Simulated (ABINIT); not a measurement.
## TaS$_{2}$: geometry relaxation (part 4 of 4)

TaS$_{2}$ (3 atoms in the cell); Kohn-Sham DFT of a periodic cell, PBE, PseudoDojo NC SR PBE v0.4.1 standard (ABINIT 10.8.3); cutoff 680.28 eV, 7×7×4 k-mesh, fermi-dirac of 0.05 eV. The structure derives from an entry of the Crystallography Open Database. The run did not end well.

Geometry of the input (Å; fractional positions):
```
3.3500  0.0000  0.0000
-1.6750  2.9012  0.0000
0.0000  0.0000  5.8600
Ta 0.0000  0.0000  0.0000
S  0.6667  0.3333  0.7500
S  0.3333  0.6667  0.2500
```

Output, continued:
```
 Cartesian coordinates (xcart) [bohr]
  5.42263171722606E-28 -2.10720656654186E-27  1.95578513950913E-17
  3.19634569015178E+00  1.84541104461960E+00  9.20899186504346E+00
  3.36610448632143E-11  3.69082208923920E+00  2.89136298356450E+00
 Reduced coordinates (xred)
 -1.05485008829367E-28 -3.80620995466122E-28  1.61630395470107E-18
  6.66666666666667E-01  3.33333333333333E-01  7.61051389009709E-01
  3.33333333333333E-01  6.66666666666667E-01  2.38948610990291E-01
 Cartesian forces (fcart) [Ha/bohr]; max,rms= 3.61139E-05 1.70243E-05 (free atoms)
 -1.40402274148300E-29  1.86440968781443E-28 -4.51750905202293E-21
  7.02011370741501E-29  8.91674198512928E-29 -3.61139397786854E-05
 -5.61609096593201E-29 -2.75608388632735E-28  3.61139397786854E-05
 Gradient of E wrt nuclear positions in reduced coordinates (gred)
  8.97548407718129E-29 -1.07705808926175E-27  5.46634625612761E-20
 -4.48774203859065E-28 -2.69264522315439E-28  4.36991486303352E-04
  3.59019363087252E-28  1.34632261157719E-27 -4.36991486303352E-04
 Scale of Primitive Cell (acell) [bohr]
  6.39269138026990E+00  6.39269138023709E+00  1.21003548486080E+01
 Real space primitive translations (rprimd) [bohr]
  6.39269138026990E+00  0.00000000000000E+00  0.00000000000000E+00
 -3.19634569008446E+00  5.53623313385880E+00  0.00000000000000E+00
  0.00000000000000E+00  0.00000000000000E+00  1.21003548486080E+01
 Unitary Cell Volume (ucvol) [Bohr^3]=  4.28248859590814E+02
 Angles (23,13,12)= [degrees]
  9.00000000000000E+01  9.00000000000000E+01  1.19999999999647E+02
 Lengths [Bohr]
  6.39269138026990E+00  6.39269138023709E+00  1.21003548486080E+01
 Stress tensor in cartesian coordinates (strten) [Ha/bohr^3]
  9.82277453068399E-07 -4.93948829431632E-14  0.00000000000000E+00
 -4.93948829431632E-14  9.82277470151956E-07  0.00000000000000E+00
  0.00000000000000E+00  0.00000000000000E+00 -2.49848238697767E-06
 Total energy (etotal) [Ha]= -8.72904850980898E+01

 Difference of energy with previous step (new-old):
           Absolute (Ha)=-8.44067E-05
           Relative     =-9.66964E-07

--- Iteration: ( 9/50) Internal Cycle: (1/1)
--------------------------------------------------------------------------------

---SELF-CONSISTENT-FIELD CONVERGENCE--------------------------------------------

--- !BeginCycle
iteration_state: {dtset: 1, itime: 9, icycle: 1, }
solver: {iscf: 7, nstep: 80, nline: 4, wfoptalg: 0, }
tolerances: {tolvrs: 1.00E-12, }
...

     iter   Etot(hartree)      deltaE(h)  residm     vres2
 ETOT  1  -87.289751144396    -8.729E+01 4.787E-06 1.001E+01
 ETOT  2  -87.289844177948    -9.303E-05 1.018E-05 4.039E+00
 ETOT  3  -87.290114180958    -2.700E-04 1.303E-05 3.088E+00
 ETOT  4  -87.290484930371    -3.707E-04 2.219E-06 2.948E-02
 ETOT  5  -87.290486852444    -1.922E-06 4.322E-07 5.142E-04
 ETOT  6  -87.290486885009    -3.257E-08 1.277E-07 7.025E-06
 ETOT  7  -87.290486885856    -8.467E-10 1.434E-08 7.287E-07
 ETOT  8  -87.290486885909    -5.264E-11 9.484E-09 1.005E-08
 ETOT  9  -87.290486885910    -1.307E-12 1.427E-09 2.173E-10
 ETOT 10  -87.290486885909     1.350E-12 1.100E-09 4.945E-12
 ETOT 11  -87.290486885909     1.990E-13 1.962E-10 2.851E-13

 At SCF step   11       vres2   =  2.85E-13 < tolvrs=  1.00E-12 =>converged.

 Cartesian components of stress tensor (hartree/bohr^3)
  sigma(1 1)= -1.81863221E-06  sigma(3 2)=  0.00000000E+00
  sigma(2 2)= -1.81863219E-06  sigma(3 1)=  0.00000000E+00
  sigma(3 3)= -2.66948067E-06  sigma(2 1)= -4.90255229E-14

--- !ResultsGS
iteration_state: {dtset: 1, itime: 9, icycle: 1, }
comment   : Summary of ground state results
lattice_vectors:
- [  6.3907972,   0.0000000,   0.0000000, ]
- [ -3.1953986,   5.5345927,   0.0000000, ]
- [  0.0000000,   0.0000000,  12.1495986, ]
lattice_lengths: [   6.39080,    6.39080,   12.14960, ]
lattice_angles: [ 90.000,  90.000, 120.000, ] # degrees, (23, 13, 12)
lattice_volume:   4.2973689E+02
convergence: {deltae:  1.990E-13, res2:  2.851E-13, residm:  1.962E-10, diffor: null, }
etotal    :  -8.72904869E+01
entropy   :   0.00000000E+00
fermie    :   2.39250068E-01
cartesian_stress_tensor: # hartree/bohr^3
- [ -1.81863221E-06,  -4.90255229E-14,   0.00000000E+00, ]
- [ -4.90255229E-14,  -1.81863219E-06,   0.00000000E+00, ]
- [  0.00000000E+00,   0.00000000E+00,  -2.66948067E-06, ]
pressure_GPa:   6.1850E-02
xred      :
- [ -1.1377E-28,  -3.0288E-28,   1.6815E-18, Ta]
- [  6.6667E-01,   3.3333E-01,   7.6201E-01,  S]
- [  3.3333E-01,   6.6667E-01,   2.3799E-01,  S]
cartesian_forces: # hartree/bohr
- [ -0.00000000E+00,  -0.00000000E+00,  -0.00000000E+00, ]
- [ -0.00000000E+00,  -0.00000000E+00,  -1.83091360E-04, ]
- [ -0.00000000E+00,  -0.00000000E+00,   1.83091360E-04, ]
force_length_stats: {min:   0.00000000E+00, max:   1.83091360E-04, mean:   1.22060907E-04, }
...

 Integrated electronic density in atomic spheres:
 ------------------------------------------------
 Atom  Sphere_radius  Integrated_density
    1        2.00000          9.18074561
    2        2.00000          3.92807776
    3        2.00000          3.92807776

---OUTPUT-----------------------------------------------------------------------

 Cartesian coordinates (xcart) [bohr]
  2.40765286495448E-28 -1.67633860774933E-27  2.04298522729867E-17
  3.19539860980164E+00  1.84486424752451E+00  9.25816491239398E+00
  3.36494986839542E-11  3.68972849504902E+00  2.89143367590017E+00
 Reduced coordinates (xred)
 -1.13768163023766E-28 -3.02883822842916E-28  1.68152487709927E-18
  6.66666666666667E-01  3.33333333333333E-01  7.62014057099302E-01
  3.33333333333333E-01  6.66666666666667E-01  2.37985942900698E-01
 Cartesian forces (fcart) [Ha/bohr]; max,rms= 1.83091E-04 8.63101E-05 (free atoms)
 -0.00000000000000E+00 -0.00000000000000E+00 -0.00000000000000E+00
 -0.00000000000000E+00 -0.00000000000000E+00 -1.83091360144000E-04
 -0.00000000000000E+00 -0.00000000000000E+00  1.83091360144000E-04
 Gradient of E wrt nuclear positions in reduced coordinates (gred)
  0.00000000000000E+00 -0.00000000000000E+00  0.00000000000000E+00
  0.00000000000000E+00 -0.00000000000000E+00  2.22448653073439E-03
 -0.00000000000000E+00 -0.00000000000000E+00 -2.22448653073439E-03
 Scale of Primitive Cell (acell) [bohr]
  6.39079721956963E+00  6.39079721953684E+00  1.21495985882941E+01
 Real space primitive translations (rprimd) [bohr]
  6.39079721956963E+00  0.00000000000000E+00  0.00000000000000E+00
 -3.19539860973434E+00  5.53459274257353E+00  0.00000000000000E+00
  0.00000000000000E+00  0.00000000000000E+00  1.21495985882941E+01
 Unitary Cell Volume (ucvol) [Bohr^3]=  4.29736889798224E+02
 Angles (23,13,12)= [degrees]
  9.00000000000000E+01  9.00000000000000E+01  1.19999999999647E+02
 Lengths [Bohr]
  6.39079721956963E+00  6.39079721953684E+00  1.21495985882941E+01
 Stress tensor in cartesian coordinates (strten) [Ha/bohr^3]
 -1.81863220858041E-06 -4.90255229303108E-14  0.00000000000000E+00
 -4.90255229303108E-14 -1.81863219162869E-06  0.00000000000000E+00
  0.00000000000000E+00  0.00000000000000E+00 -2.66948067404685E-06
 Total energy (etotal) [Ha]= -8.72904868859085E+01

 Difference of energy with previous step (new-old):
           Absolute (Ha)=-1.78782E-06
           Relative     =-2.04813E-08

--- Iteration: (10/50) Internal Cycle: (1/1)
--------------------------------------------------------------------------------

---SELF-CONSISTENT-FIELD CONVERGENCE--------------------------------------------

--- !BeginCycle
iteration_state: {dtset: 1, itime: 10, icycle: 1, }
solver: {iscf: 7, nstep: 80, nline: 4, wfoptalg: 0, }
tolerances: {tolvrs: 1.00E-12, }
...

     iter   Etot(hartree)      deltaE(h)  residm     vres2
 ETOT  1  -87.290306864861    -8.729E+01 8.981E-07 1.991E+00
 ETOT  2  -87.290343055585    -3.619E-05 2.159E-06 9.335E-01
 ETOT  3  -87.290478895672    -1.358E-04 1.401E-06 8.872E-02
 ETOT  4  -87.290486676998    -7.781E-06 8.999E-08 5.202E-03
 ETOT  5  -87.290486979054    -3.021E-07 1.305E-08 1.103E-05
 ETOT  6  -87.290486980758    -1.704E-09 2.608E-08 1.045E-06
 ETOT  7  -87.290486980912    -1.541E-10 3.300E-09 1.927E-08
 ETOT  8  -87.290486980915    -2.672E-12 1.222E-08 3.520E-09
 ETOT  9  -87.290486980915    -7.248E-13 1.400E-09 6.662E-11
 ETOT 10  -87.290486980915    -9.948E-14 5.266E-09 1.330E-12
 ETOT 11  -87.290486980916    -1.052E-12 6.028E-10 8.840E-14

 At SCF step   11       vres2   =  8.84E-14 < tolvrs=  1.00E-12 =>converged.

 Cartesian components of stress tensor (hartree/bohr^3)
  sigma(1 1)=  1.64876645E-07  sigma(3 2)=  0.00000000E+00
  sigma(2 2)=  1.64876662E-07  sigma(3 1)=  0.00000000E+00
  sigma(3 3)=  1.94027297E-06  sigma(2 1)= -4.89323905E-14

--- !ResultsGS
iteration_state: {dtset: 1, itime: 10, icycle: 1, }
comment   : Summary of ground state results
lattice_vectors:
- [  6.3905696,   0.0000000,   0.0000000, ]
- [ -3.1952848,   5.5343956,   0.0000000, ]
- [  0.0000000,   0.0000000,  12.1642389, ]
lattice_lengths: [   6.39057,    6.39057,   12.16424, ]
lattice_angles: [ 90.000,  90.000, 120.000, ] # degrees, (23, 13, 12)
lattice_volume:   4.3022407E+02
convergence: {deltae: -1.052E-12, res2:  8.840E-14, residm:  6.028E-10, diffor: null, }
etotal    :  -8.72904870E+01
entropy   :   0.00000000E+00
fermie    :   2.38742889E-01
cartesian_stress_tensor: # hartree/bohr^3
- [  1.64876645E-07,  -4.89323905E-14,   0.00000000E+00, ]
- [ -4.89323905E-14,   1.64876662E-07,   0.00000000E+00, ]
- [  0.00000000E+00,   0.00000000E+00,   1.94027297E-06, ]
pressure_GPa:  -2.2262E-02
xred      :
- [ -9.5356E-29,  -3.6656E-28,   1.7020E-18, Ta]
- [  6.6667E-01,   3.3333E-01,   7.6212E-01,  S]
- [  3.3333E-01,   6.6667E-01,   2.3788E-01,  S]
cartesian_forces: # hartree/bohr
- [ -4.21346672E-29,  -2.43264614E-29,  -0.00000000E+00, ]
- [  4.21346672E-29,   7.29793843E-29,   1.28170242E-04, ]
- [ -5.60519386E-45,  -4.86529229E-29,  -1.28170242E-04, ]
force_length_stats: {min:   4.86529229E-29, max:   1.28170242E-04, mean:   8.54468279E-05, }
...

 Integrated electronic density in atomic spheres:
 ------------------------------------------------
 Atom  Sphere_radius  Integrated_density
    1        2.00000          9.17037521
    2        2.00000          3.92977121
    3        2.00000          3.92977121

---OUTPUT-----------------------------------------------------------------------

 Cartesian coordinates (xcart) [bohr]
  5.61889352067974E-28 -2.02869645667603E-27  2.07033045600406E-17
  3.19528478926738E+00  1.84479853320842E+00  9.27056768601764E+00
  3.36489065818566E-11  3.68959706641683E+00  2.89367123609141E+00
 Reduced coordinates (xred)
 -9.53559906978185E-29 -3.66561518806750E-28  1.70198108509784E-18
  6.66666666666667E-01  3.33333333333333E-01  7.62116540572708E-01
  3.33333333333333E-01  6.66666666666667E-01  2.37883459427292E-01
 Cartesian forces (fcart) [Ha/bohr]; max,rms= 1.28170E-04 6.04200E-05 (free atoms)
 -4.21346671854238E-29 -2.43264614413738E-29 -0.00000000000000E+00
  4.21346671854238E-29  7.29793843248900E-29  1.28170241795578E-04
 -5.60519385729927E-45 -4.86529228835162E-29 -1.28170241795578E-04
 Gradient of E wrt nuclear positions in reduced coordinates (gred)
  2.69264522315439E-28 -1.32253318124082E-44  0.00000000000000E+00
 -2.69264522315439E-28 -2.69264522315439E-28 -1.55909344390589E-03
  3.58203813460580E-44  2.69264522315439E-28  1.55909344390589E-03
 Scale of Primitive Cell (acell) [bohr]
  6.39056957850111E+00  6.39056957846832E+00  1.21642389221090E+01
 Real space primitive translations (rprimd) [bohr]
  6.39056957850111E+00  0.00000000000000E+00  0.00000000000000E+00
 -3.19528478920008E+00  5.53439559962525E+00  0.00000000000000E+00
  0.00000000000000E+00  0.00000000000000E+00  1.21642389221090E+01
 Unitary Cell Volume (ucvol) [Bohr^3]=  4.30224074220435E+02
 Angles (23,13,12)= [degrees]
  9.00000000000000E+01  9.00000000000000E+01  1.19999999999647E+02
 Lengths [Bohr]
  6.39056957850111E+00  6.39056957846832E+00  1.21642389221090E+01
 Stress tensor in cartesian coordinates (strten) [Ha/bohr^3]
  1.64876644869957E-07 -4.89323904879175E-14  0.00000000000000E+00
 -4.89323904879175E-14  1.64876661794787E-07  0.00000000000000E+00
  0.00000000000000E+00  0.00000000000000E+00  1.94027297392707E-06
 Total energy (etotal) [Ha]= -8.72904869809164E+01

 Difference of energy with previous step (new-old):
           Absolute (Ha)=-9.50078E-08
           Relative     =-1.08841E-09

--- !DilatmxError
message: |
    Dilatmx has been exceeded too many times (4)
    See the description of dilatmx and chkdilatmx input variables.
    Action: either first do a calculation with chkdilatmx=0, or
    restart your calculation with a larger dilatmx, or larger lattice vectors.
    Warning: With chkdilatmx = 0 the final computation of lattice parameters might be inaccurate.
...
```

Trajectory as extended XYZ (Å, eV, eV/Å), 10 frames, from step=0 to step=9:
```
3
Lattice="3.3500 0.0000 0.0000 -1.6750 2.9012 0.0000 0.0000 0.0000 5.8600" Properties=species:S:1:pos:R:3:forces:R:3 step=0 energy=-2375.16773
Ta    0.0000    0.0000    0.0000    0.0000   0.0000   0.0000
S     1.6750    0.9671    4.3950    0.0000   0.0000  -1.1868
S     0.0000    1.9341    1.4650    0.0000   0.0000   1.1868
3
Lattice="3.3763 0.0000 0.0000 -1.6882 2.9240 0.0000 0.0000 0.0000 5.9295" Properties=species:S:1:pos:R:3:forces:R:3 step=1 energy=-2375.25449
Ta    0.0000    0.0000    0.0000    0.0000   0.0000   0.0000
S     1.6882    0.9747    4.4348    0.0000   0.0000  -0.5085
S     0.0000    1.9493    1.4947    0.0000   0.0000   0.5085
3
Lattice="3.3964 0.0000 0.0000 -1.6982 2.9414 0.0000 0.0000 0.0000 5.9924" Properties=species:S:1:pos:R:3:forces:R:3 step=2 energy=-2375.27790
Ta    0.0000    0.0000    0.0000    0.0000   0.0000   0.0000
S     1.6982    0.9805    4.4728    0.0000   0.0000  -0.0029
S     0.0000    1.9609    1.5196    0.0000   0.0000   0.0029
3
Lattice="3.3975 0.0000 0.0000 -1.6987 2.9423 0.0000 0.0000 0.0000 6.0051" Properties=species:S:1:pos:R:3:forces:R:3 step=3 energy=-2375.27878
Ta    0.0000    0.0000    0.0000    0.0000   0.0000   0.0000
S     1.6987    0.9808    4.4830    0.0000   0.0000   0.0381
S     0.0000    1.9615    1.5221    0.0000   0.0000  -0.0381
3
Lattice="3.3975 0.0000 0.0000 -1.6988 2.9423 0.0000 0.0000 0.0000 6.0562" Properties=species:S:1:pos:R:3:forces:R:3 step=4 energy=-2375.28181
Ta    0.0000    0.0000    0.0000    0.0000   0.0000   0.0000
S     1.6988    0.9808    4.5275    0.0000   0.0000   0.1215
S     0.0000    1.9616    1.5287    0.0000   0.0000  -0.1215
3
Lattice="3.3934 0.0000 0.0000 -1.6967 2.9388 0.0000 0.0000 0.0000 6.1475" Properties=species:S:1:pos:R:3:forces:R:3 step=5 energy=-2375.28655
Ta    0.0000    0.0000    0.0000    0.0000   0.0000   0.0000
S     1.6967    0.9796    4.6122    0.0000   0.0000   0.1717
S     0.0000    1.9592    1.5354    0.0000   0.0000  -0.1717
3
Lattice="3.3872 0.0000 0.0000 -1.6936 2.9334 0.0000 0.0000 0.0000 6.2879" Properties=species:S:1:pos:R:3:forces:R:3 step=6 energy=-2375.29281
Ta    0.0000    0.0000    0.0000    0.0000   0.0000   0.0000
S     1.6936    0.9778    4.7530    0.0000   0.0000   0.1055
S     0.0000    1.9556    1.5349    0.0000   0.0000  -0.1055
3
Lattice="3.3829 0.0000 0.0000 -1.6914 2.9296 0.0000 0.0000 0.0000 6.4032" Properties=species:S:1:pos:R:3:forces:R:3 step=7 energy=-2375.29511
Ta    0.0000    0.0000    0.0000    0.0000   0.0000   0.0000
S     1.6914    0.9765    4.8732    0.0000   0.0000  -0.0019
S     0.0000    1.9531    1.5300    0.0000   0.0000   0.0019
3
Lattice="3.3819 0.0000 0.0000 -1.6909 2.9288 0.0000 0.0000 0.0000 6.4293" Properties=species:S:1:pos:R:3:forces:R:3 step=8 energy=-2375.29515
Ta    0.0000    0.0000    0.0000    0.0000   0.0000   0.0000
S     1.6909    0.9763    4.8992    0.0000   0.0000  -0.0094
S     0.0000    1.9525    1.5301    0.0000   0.0000   0.0094
3
Lattice="3.3817 0.0000 0.0000 -1.6909 2.9287 0.0000 0.0000 0.0000 6.4370" Properties=species:S:1:pos:R:3:forces:R:3 step=9 energy=-2375.29516
Ta    0.0000    0.0000    0.0000    0.0000   0.0000   0.0000
S     1.6909    0.9762    4.9058    0.0000   0.0000   0.0066
S     0.0000    1.9525    1.5313    0.0000   0.0000  -0.0066
```

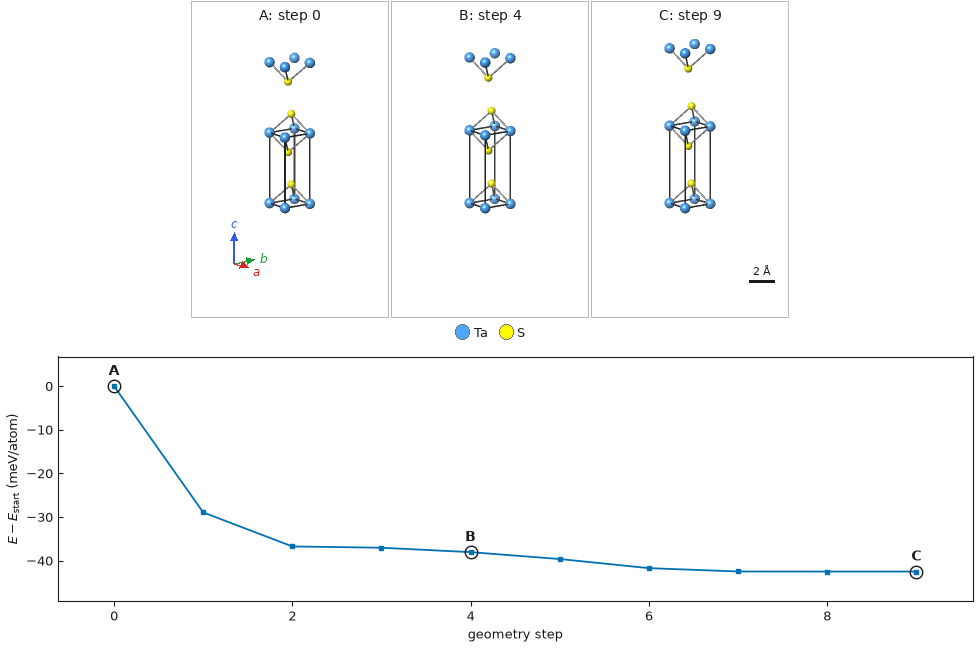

Fig. 1: Frames of the relaxation (ball-and-stick view of the cell of the calculation, repeated 1 × 1 × 2, seen slightly off an axis) above the curves, on which the letters mark them (steps are counted from 0).

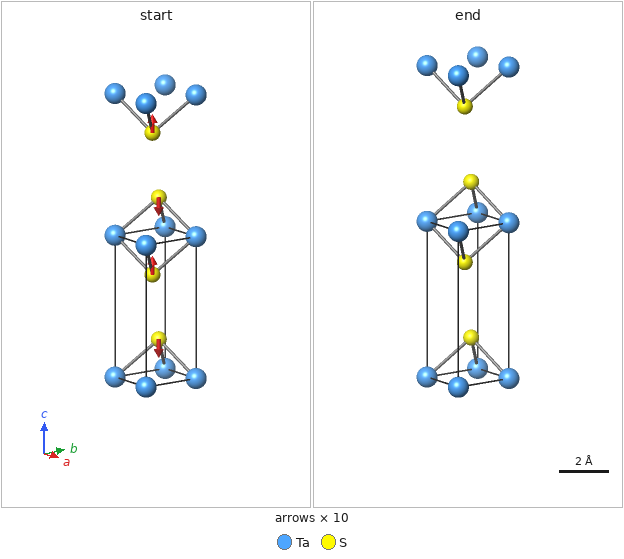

Fig. 2: Before (left) and after (right) the relaxation, at one scale (ball-and-stick view of the cell of the calculation, repeated 1 × 1 × 2, seen slightly off an axis). The red arrows give the displacements (without the part carried along by the change of the cell), magnified 10 times. The run failed before the relaxation converged. The energy falls by 42.5 meV per atom in 9 geometry steps. Largest force component: 1.2 eV/Å at the start, 0.0066 eV/Å at the end. The largest moves relative to the cell, 0.078 Å, are those of S2 and S3. Ta stays in place. The volume changes by +11.9 %, with a = b 3.350 → 3.382 Å (+0.9 %), c 5.860 → 6.437 Å (+9.8 %). Among the contacts that change: Ta1–S2 2.426 → 2.481 Å. The space group stays P-3m1 (No. 164). (Atoms are counted from 1 in the order of the input.)

Timing: the PBE cell relaxation behind this (3 atoms in its input) lasted 7.2 min of wall time on one thread of Arm Neoverse V2. Command: `abinit run.abi > log 2>&1`. The host was shared with other jobs, which can slow a run.
